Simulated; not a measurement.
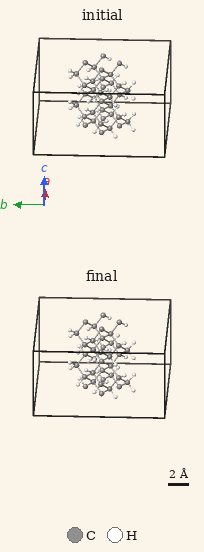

The structure of a wire of composition HC before (top) and after (bottom) a relaxation, at one scale.

Style: ball-and-stick. Shown: the 2 repeat of the cell, with the vacuum cut short, from a free direction.

Case: wire along [0 0 1], 16 atoms a period, capped with H.

The calculation used an electronic-structure code, DFT PBEsol, scalar-relativistic, plane waves, PAW. (plane-wave cutoff 420 eV; k-point mesh 1 × 1 × 9; occupations gaussian; smearing width 0.05 eV; no spin polarisation; cell relaxed at fixed a, b, alpha, beta, gamma; force threshold 0.02 eV/Å; at most 45 steps)

Describe what moved and what it gained.

Answer. The largest moves relative to the layer's centre, 0.076 Å, are those of H atoms. By element the largest moves are H 0.076 Å, C 0.034 Å. Along the periodic axis the drawn cell goes c 7.108 → 7.327 Å (+3.1 %). Near-neighbour distances that change, for instance: C–C 1.539 → 1.566 Å, C–C 1.539 → 1.524 Å, C–H 1.090 → 1.104 Å, C–C 1.539 → 1.545 Å. Among the angles between lasting bonds that change: H–C–H 109.5° → 105.8°, C–C–C 109.5° → 106.7°, C–C–C 109.5° → 111.9°. The energy falls by 0.353 eV per cell of the calculation in 5 accepted moves (7 points after the start). The largest force component goes from 1.1 to 0.0016 eV/Å. The SCF was repeated twice at an unchanged geometry on a basis and grid sized afresh for the cell, which shifted the energy by 27.2 meV per cell of the calculation at most. Cost: 110 s on 4 threads of Arm Neoverse V2, on a shared host, peak memory 1.6 GiB.
